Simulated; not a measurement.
A series of calculations on Ti

**1. Relaxation**

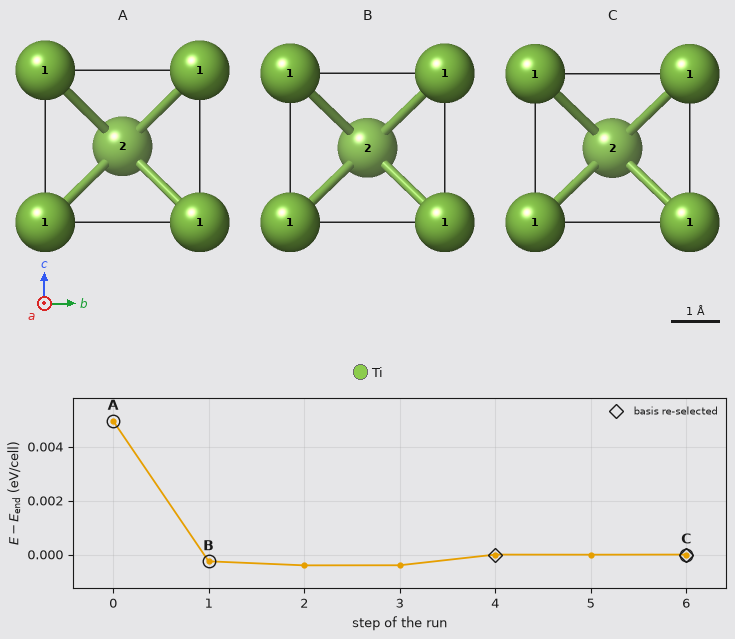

Frames of a relaxation of a crystal of Ti (set up in I4/mmm), marked on the history of the run. The picture is a ball-and-stick view of the cell of the calculation, seen along the a axis.

Case: biaxial strain in the a-b plane of +1.0 %; c and atoms relaxed.

The calculation used DFT r2SCAN, scalar-relativistic, plane waves, PAW. (plane-wave cutoff 500 eV; k-point mesh 16 × 16 × 16; occupations gaussian; smearing width 0.1 eV; no spin polarisation; cell relaxed at fixed a, b, gamma; force threshold 0.008 eV/Å; at most 40 steps)

### Describe the path.

After 4 accepted moves (6 points after the start) the energy has fallen by 5.0 meV per cell of the calculation. All forces vanish by symmetry, so only the cell relaxes. Pressure: −1.48 GPa at the start and 1.15 GPa at the end. The SCF was repeated twice at an unchanged geometry on a basis and grid sized afresh for the cell, which shifted the energy by 0.4 meV per cell of the calculation at most. The atoms keep their places relative to the cell (all moves are under 0.005 Å). Cell: a = b unchanged at 3.284 Å, c 3.232 → 3.157 Å (−2.3 %). Volume −2.3 %. Near-neighbour distances that change, for instance: Ti1–Ti1 3.232 → 3.157 Å, Ti1–Ti2 2.829 → 2.808 Å. The space group stays I4/mmm (No. 139). The run took 5.6 min on 1 thread of Intel(R) Xeon(R) Processor @ 2.50GHz (Skylake/Cascade Lake), with other jobs on the host, peak memory 0.69 GiB. Energy changes below include the shifts from bases selected anew. From step 0 to 1: volume −2.0 %, energy −5.2 meV per cell of the calculation. From step 1 to 6: volume −0.3 %, energy +0.3 meV per cell of the calculation.

| step | E − E(0), meV/atom | pressure, GPa | volume, Å³/atom | note |
| --- | --- | --- | --- | --- |
| 0 | 0.00 | -1.48 | 17.433 |  |
| 1 | -2.60 | 0.78 | 17.084 |  |
| 2 | -2.68 | 1.17 | 17.028 |  |
| 3 | -2.68 | 1.14 | 17.031 |  |
| 4 | -2.48 | 1.13 | 17.031 | same geometry, new basis |
| 5 | -2.48 | 1.15 | 17.028 |  |
| 6 | -2.48 | 1.15 | 17.028 | same geometry, new basis |

**2. Relaxation**

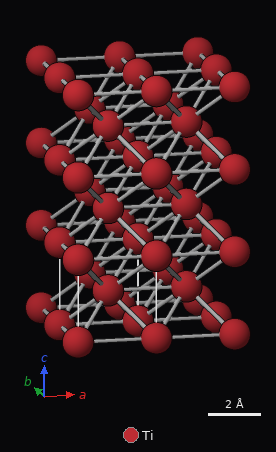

Solid Ti (set up in I4/mmm), before the relaxation. A ball-and-stick model of the cell of the calculation, repeated 2 × 2 × 3 with one cell outlined, seen slightly off an axis.

Case: biaxial strain in the a-b plane of -3.0 %; c and atoms relaxed.

Theory: DFT r2SCAN, scalar-relativistic, plane waves, PAW.

Input file:
```yaml
crystal:
  lattice:
    - [3.1542360521, 0.0, 0.0]
    - [0.0, 3.1542360521, 0.0]
    - [0.0, 0.0, 3.3103219598]
  atoms:
    - { symbol: Ti, position: [0.0, 0.0, 0.0] }
    - { symbol: Ti, position: [0.5, 0.5, 0.5] }
basis:
  ecutwfc: 500
kpoints:
  mp_grid: { grid: [16, 16, 16] }
hamiltonian:
  xc: r2scan
scf:
  occupations: { method: gaussian, width: 0.1 }
output:
  forces: true
  stress: true
  eigenvalues: true
relax:
  adjacent_minimum: "off"
  f_tol: 0.008
  max_steps: 40
  cell: { stress_tol: 0.015, fix: [a, b, gamma] }
```

Launched with:
```bash
dft run input.yaml --threads 1 --pin off --max-ram 2560MiB --backend cpu --events-out ev --progress --plain --runs-dir out
```

Where does the relaxation end?

Answer. Over 4 accepted moves (6 points after the start) the energy falls by 22.1 meV per atom. All forces vanish by symmetry, so only the cell relaxes. Pressure: 5.26 GPa at the start and −2.52 GPa at the end. The SCF was repeated twice at an unchanged geometry on a basis and grid sized afresh for the cell, which shifted the energy by 0.7 meV per atom at most. The atoms keep their places relative to the cell (all moves are under 0.005 Å). The drawn cell changes as follows: a = b unchanged at 3.154 Å, c 3.310 → 3.554 Å (+7.4 %); the volume changes by +7.4 %. Near-neighbour distances that change, for instance: Ti1–Ti2 2.777 → 2.852 Å. The space group stays I4/mmm (No. 139).

After the run, drawn alike:

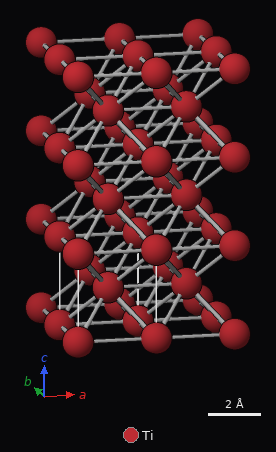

**3. Scan**

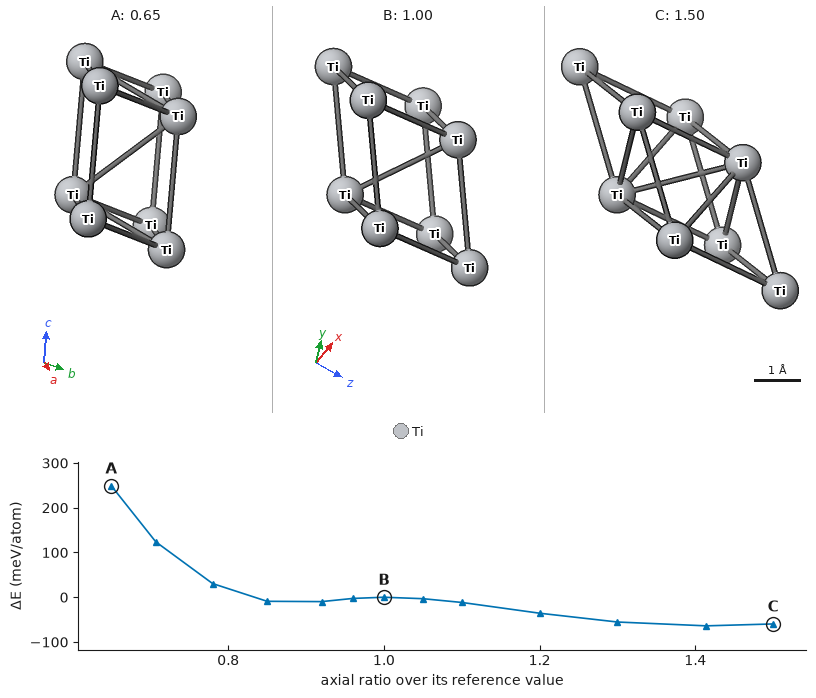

Energy scan for crystalline Ti (Im-3m), in which the ratio of the cell's length along z to its lengths across, counted as 1 for the reference, is changed at fixed volume (a tetragonal or Bain path), with the atoms kept at their fractional coordinates. x, y and z are the Cartesian axes of the input. The lettered frames are marked on the plot. A ball-and-stick model of the cell of the calculation, seen slightly off an axis.

Computed with DFT r2SCAN, scalar-relativistic, plane waves, PAW. Settings: plane-wave cutoff 500 eV; k-point mesh 22 × 22 × 22; occupations gaussian; smearing width 0.15 eV; no spin polarisation. Energies (free energies at the smearing named) are counted from the cell as listed in its source, which wasn't relaxed.

Q: Read off the main features of the energy profile.

A: Of the computed points the lowest is at the relative ratio 1.414, −64 meV/atom. Further local minima among the points: 0.92 (−10 meV/atom). A local maximum lies at 1.00 (0 meV/atom). The end points stand at 249 meV/atom (0.65) and −60 meV/atom (1.50). The unrelaxed reference is under a pressure of −2.8 GPa. The distortion takes the space group from Im-3m to I4/mmm, except for Fm-3m at 1.414. At the relative ratio 1.50 the cell of the drawing goes a 2.842 → 2.955 Å, b 2.842 → 2.955 Å, c 2.842 → 2.955 Å, α 109.5° → 122.0°, β 109.5° → 122.0°, γ 109.5° → 86.6°.

The computed points:

```
axial ratio over its reference value  ΔE (meV/atom)
                               0.650            249
                               0.707            124
                               0.780             31
                               0.850             −9
                               0.920            −10
                               0.960             −3
                               1.000              0
                               1.050             −3
                               1.100            −12
                               1.200            −36
                               1.300            −55
                               1.414            −64
                               1.500            −60
```
